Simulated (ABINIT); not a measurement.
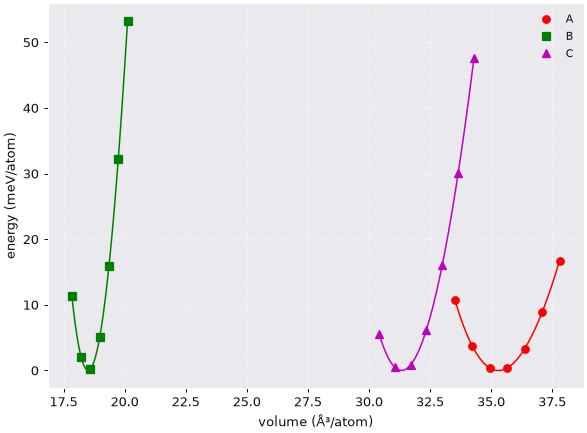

Plotted: energy against volume, with one curve for each compound, for CdI₂, HfTe₂ and MoS₂ (all in space group P-3m1 (No. 164)). The labels are replaced by letters.

How it was computed, with ABINIT 10.8.3: plane-wave DFT, no spin polarisation; energies at scaled volumes of the given cell, shape and fractions fixed, counted from the fit's minimum, third-order Birch-Murnaghan fit. Level: PBEsol.

occupations Fermi–Dirac; smearing width 0.05 eV; potentials PseudoDojo NC SR PBEsol v0.4.1 standard.

**Which letter stands for which compound?**

A: CdI2; B: MoS2; C: HfTe2.

Caveats: pressures at fixed basis lie under the slope of the energies; the atomic fractions, and in a volume scan the shape, are frozen while scaling, which makes layered, chain and framework solids too stiff.

Time and hardware: 3 timed runs behind this (PBEsol equation of state; inputs of 3 atoms) took 7.5 to 15 min of wall time each, on 1 to 4 threads or MPI ranks of various Arm Neoverse and Intel Xeon processors. The hosts were shared with other jobs, which can slow a run.
